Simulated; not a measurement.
# O: what the fields show

```
O
1.0
     2.98903    0.00000    0.00000
    -1.49452    2.58858    0.00000
     0.00000    0.00000   10.73615
O
6
Cartesian
  0.0000 0.0000 0.6195
  1.4945 0.8629 4.1982
  0.0000 1.7257 7.7769
  1.4945 0.8629 2.9592
  0.0000 1.7257 6.5380
  0.0000 0.0000 10.1167
```

Space group R-3m; changed on purpose from its base cell (strain +0.050 along x and y, +0.050 along z, atoms carried along); not relaxed (largest force 2.0 eV/Å); spin-polarised.

Theory: DFT PBEsol, scalar-relativistic, plane waves, PAW.

Core electrons are frozen (PAW), and the valence fields are smoothed inside the atomic spheres.

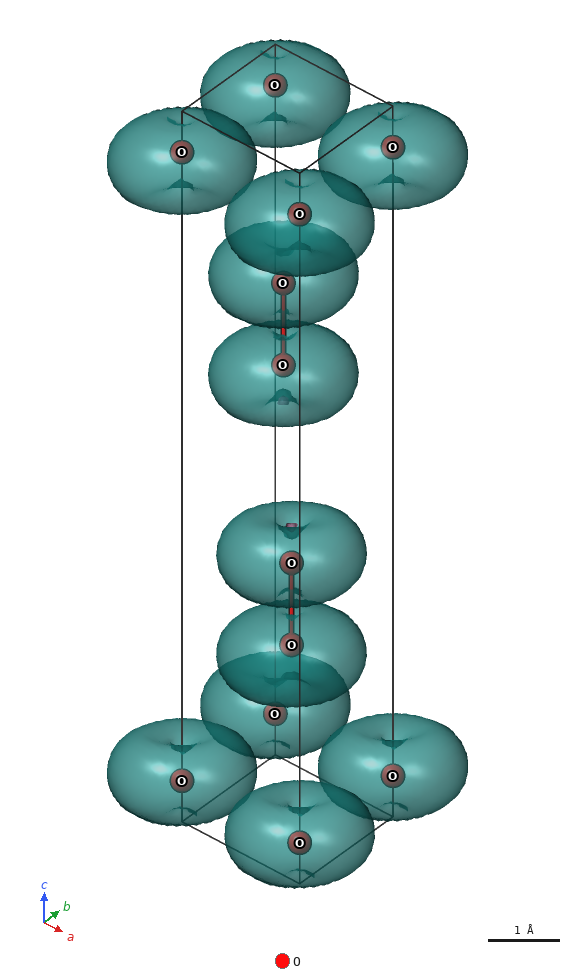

Figure 1. Isosurfaces of the spin density (up minus down) at +0.04 (teal) and −0.04 e/Å³ (pink), seen at an oblique angle. Sticks mark near contacts.

Q: Where is the spin, and how is it ordered?

A: The largest spin moments sit on O: +0.6 μB (×6) in one cell of 6 atoms: parallel main moments (a ferromagnetic arrangement) in this solution. The cell of the calculation (2 atoms) carries 2.0 μB of net spin moment.

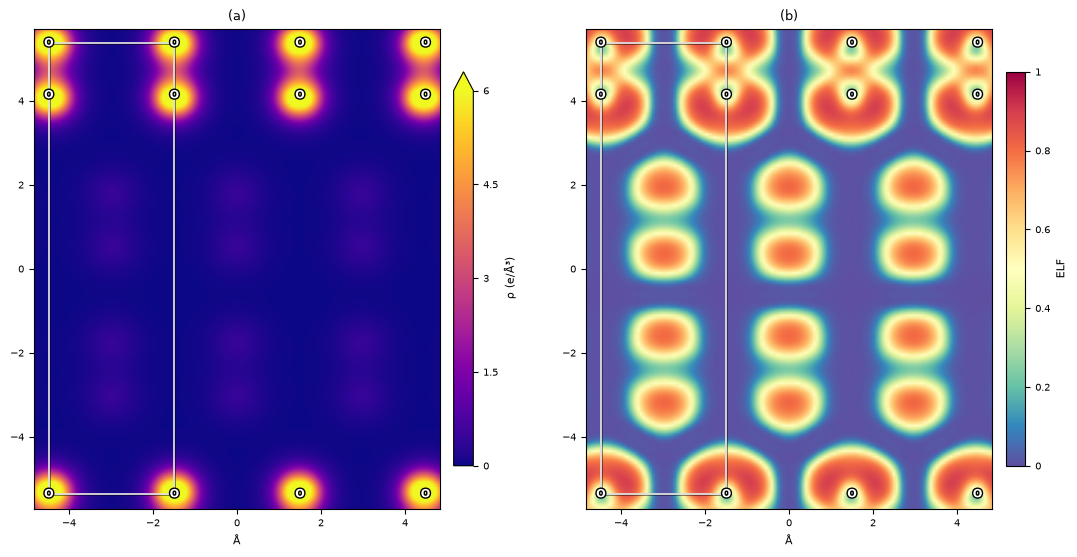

Figure 2. (a) valence charge density (pseudo); (b) electron localisation function on the (100) plane of the conventional cell.

Q: Describe what can be read from this map.

A: Atoms in the plane: O. Atoms just off the plane (O, 0.9 Å away) can leave unmarked features too. O–O (1.24 Å): ρ at the midpoint is about 3.4 e/Å³; the ELF peaks at about 0.75 between the atoms (inside overlapping PAW spheres, so only a guide), as expected for a covalent bond. Between the atoms the lowest density in this plane is 0.008 e/Å³. The ELF also peaks beside O, away from the bonds: non-bonding electrons, paired or unpaired.

Q: Does the calculation make it a metal, or give it a gap?

A: It is gapped, with a Kohn–Sham gap of 0.49 eV on the k-point mesh, an upper bound to the gap of this method.

The PBEsol single point behind this (2 atoms in its input) took 33 s of wall time on one thread of virtual AMD Turin (Zen 5), with a peak memory of 0.57 GiB. The command was `dft run input.yaml --threads 1 --pin off --max-ram 2560MiB --backend cpu --events-out ev --progress --plain --runs-dir out`. The host was shared with other jobs. The program was a development build.
